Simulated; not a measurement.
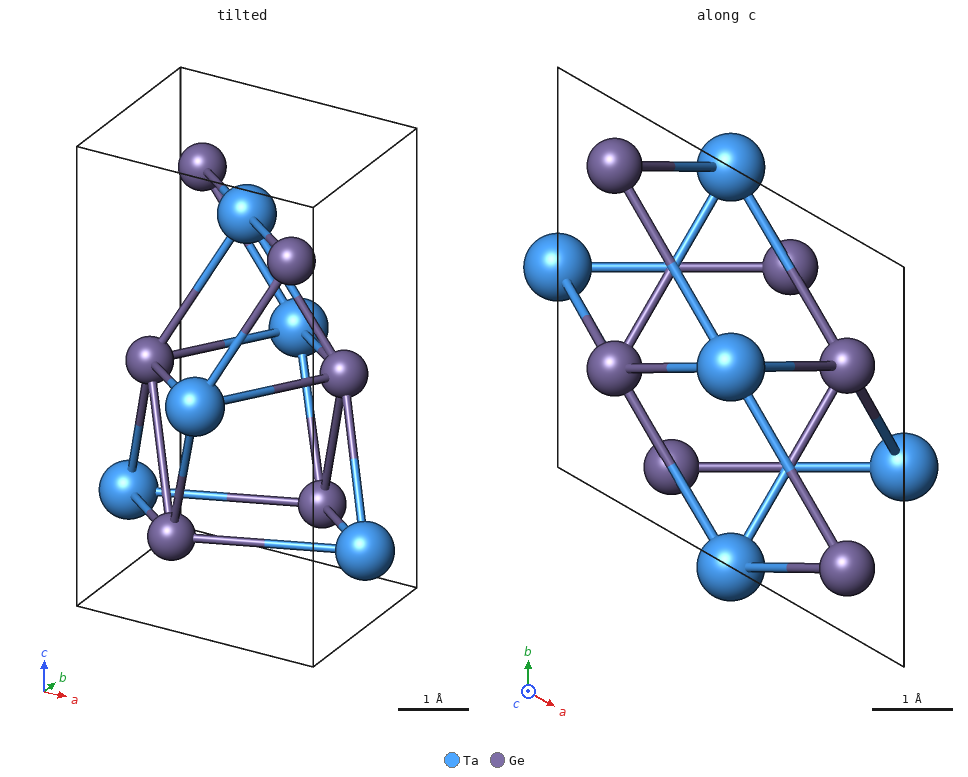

Structure drawing (ball-and-stick), viewed slightly off an axis and along the c axis. The outline marks the conventional unit cell. Cell: a = 5.01 Å, b = 5.01 Å, c = 6.80 Å, α = 90.00°, β = 90.00°, γ = 120.00°.

The structure was taken from a structure as deposited in the Crystallography Open Database. Earlier steps of the study may have refined or changed the cell and positions. It went into a calculation with the program.

**Characterise what is shown.**

The material is TaGe$_{2}$. Its lattice is primitive hexagonal, its space group P6_222 (No. 180). The cell has 9 atoms, namely 3 Ta, 6 Ge. Ta is coordinated by ten Ge at about 2.7 to 2.9 Å. Some metal-metal contacts may not be counted. The bonds build a three-dimensional framework.

Calculation details: unnamed code, DFT PBE, scalar-relativistic, plane waves, PAW; 420 eV cutoff, 12×12×6 k-mesh, Gaussian smearing of 0.1 eV, no spin polarisation.

**Is the electronic structure metallic or gapped?**

No gap: in this calculation bands cross the Fermi level.

**What net charge does each kind of atom have (Bader)?**

Ta +0.93 e; Ge -0.46 e.

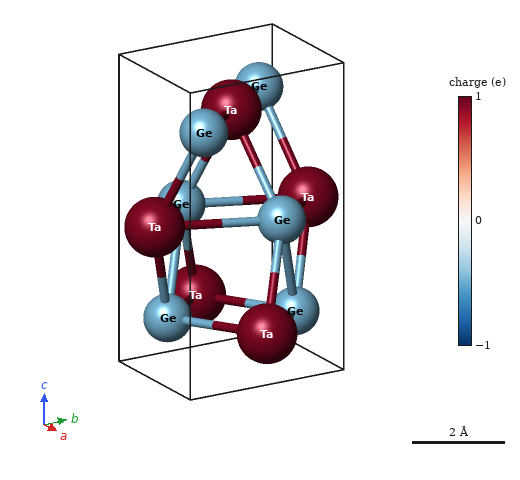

The atoms coloured by those charges. The run's cell of 9 atoms is drawn.

**Does this geometry sit at a stationary point of the energy?**

Yes. All forces vanish to within 0.01 eV/Å. The pressure is 0.0 GPa, close to zero.

Cost: the PBE single point behind this (9 atoms in its input) took 7.1 min (wall time) on one thread of Intel Xeon Platinum 8259CL (Skylake/Cascade Lake), with a peak memory of 1.3 GiB. Launch command: `dft run input.yaml --threads 1 --pin off --max-ram 2560MiB --backend cpu --events-out ev --progress --plain --runs-dir out`. The host was shared with other jobs. The program was a development build.
